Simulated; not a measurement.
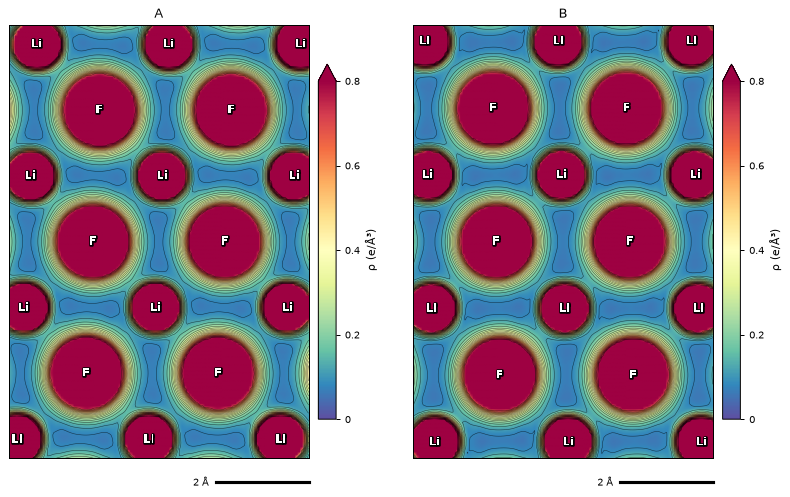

LiF. The valence charge density (pseudo) of two cells that differ in size and shape, on the (101) plane of each (indices in the axes of the calculation cell), at one length scale and on one colour scale: B has 8.6 Å³ an atom and A 8.0.

Space group I4/mmm.

The calculation used DFT r2SCAN, scalar-relativistic, plane waves, PAW.

Core electrons are frozen (PAW), and the valence fields are smoothed inside the atomic spheres.

### What changes from the larger cell to the smaller?

From the larger cell to the smaller, the shortest Li–F contact goes from 2.01 to 1.96 Å, and the density at its midpoint from 0.26 to 0.3 e/Å³; the pressure goes from −5 to 0.2 GPa; the Kohn–Sham gap goes from 9.6 eV to 10.2 eV.

Of two timed runs behind this (r2SCAN single point; inputs of 2 atoms), the shorter needed 2 s of wall time and the longer 3.3 s, on one thread of virtual AMD Turin (Zen 5). The hosts were shared, and the program was a development build.
